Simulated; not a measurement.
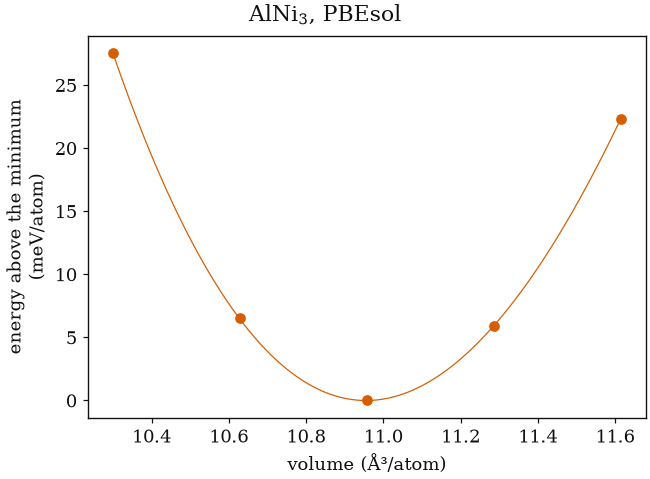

Plotted: energy above the minimum against volume for AlNi₃, space group Fm-3m (No. 225).

Structure:
```
Al Ni
1.0
     0.00000    2.79841    2.79841
     2.79841    0.00000    2.79841
     2.79841    2.79841    0.00000
Al Ni
1 3
Direct
  0.50000 0.50000 0.50000
  0.25000 0.25000 0.25000
  0.00000 0.00000 0.00000
  0.75000 0.75000 0.75000
```

Method: third-order Birch-Murnaghan fit to density functional energies at scaled volumes of the given relaxed cell, shape and atoms relaxed at each volume (as far as symmetry leaves them free); energies count from the fitted minimum; plane waves with PAW datasets, Γ-centred k mesh. Level: PBEsol, no spin polarisation.

```json
{"setting": "wave cutoff", "value": "420 eV"}
{"setting": "k mesh", "value": "14×14×14"}
{"setting": "occupations", "value": "Gaussian"}
{"setting": "smearing width", "value": "0.1 eV"}
```

From this curve and the settings, what does the calculation give for the pressure at the same points?

The pressure falls from 14.31 GPa at volume 10.300 Å³/atom to −10.24 GPa at 11.615 Å³/atom, and changes sign near 10.96 Å³/atom.

```csv
volume (Å³/atom),pressure (GPa)
10.300,14.31
10.629,6.56
10.957,0.00
11.286,-5.55
11.615,-10.24
```

Caveats: no spin polarisation, a magnetic state may lie lower.

Wall times with 4 atoms in the input, where recorded: PBEsol single point (4 runs), 3 to 4 s each; PBEsol cell relaxation, 12 s. They ran on one thread of AMD EPYC 9R45 (Zen 5). Launch command: `dft run input.yaml --threads 1 --pin off --max-ram 2560MiB --backend cpu --events-out ev --progress --plain --runs-dir out`. This isn't a like-for-like benchmark. The hosts were shared with other jobs. The program was a development build.
